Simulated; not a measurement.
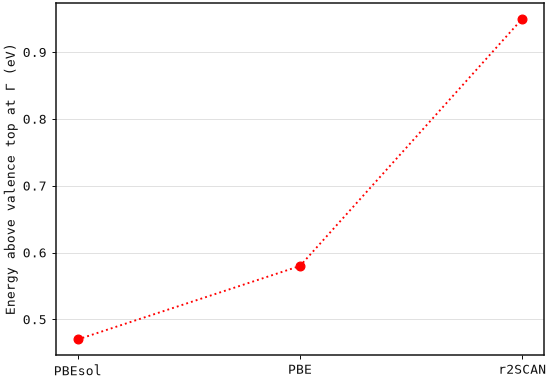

Lowest conduction level at Γ, counted from the valence-band top at Γ, by several methods on one cell of CuCl, space group R3m (No. 160), 2 atoms in the primitive cell; a = 3.811 Å, c = 9.163 Å (hexagonal axes). All runs are without spin-orbit coupling and carry no moments.

### How do the methods rank at Γ?

From low to high: PBEsol 0.47, PBE 0.58, r2SCAN 0.95 eV.

| method | program | Γ (eV) |
| --- | --- | --- |
| PBEsol | LAPW | 0.47 |
| PBE | LAPW | 0.58 |
| r2SCAN | LAPW | 0.95 |

Settings. PBEsol: all-electron LAPW, 10×10×10 k mesh, Fermi-Dirac smearing of 0.03 eV. PBE: all-electron LAPW, 10×10×10 k mesh, Fermi-Dirac smearing of 0.03 eV. r2SCAN: all-electron LAPW, 10×10×10 k mesh, Fermi-Dirac smearing of 0.03 eV.

These are three of the 4 methods that were run on this cell. LDA, GGA and most meta-GGA functionals understate gaps. The usual form of CuCl is zincblende.

Timing: 3 timed runs behind this (inputs of 2 atoms) needed 31 to 60 s of wall time each, on one thread (processor not recorded). Launch command of the longest: `dft run input.yaml --threads 1 --pin off --max-ram 2048MiB --backend cpu --events-out ev --progress --plain --runs-dir out`. The program was a development build.
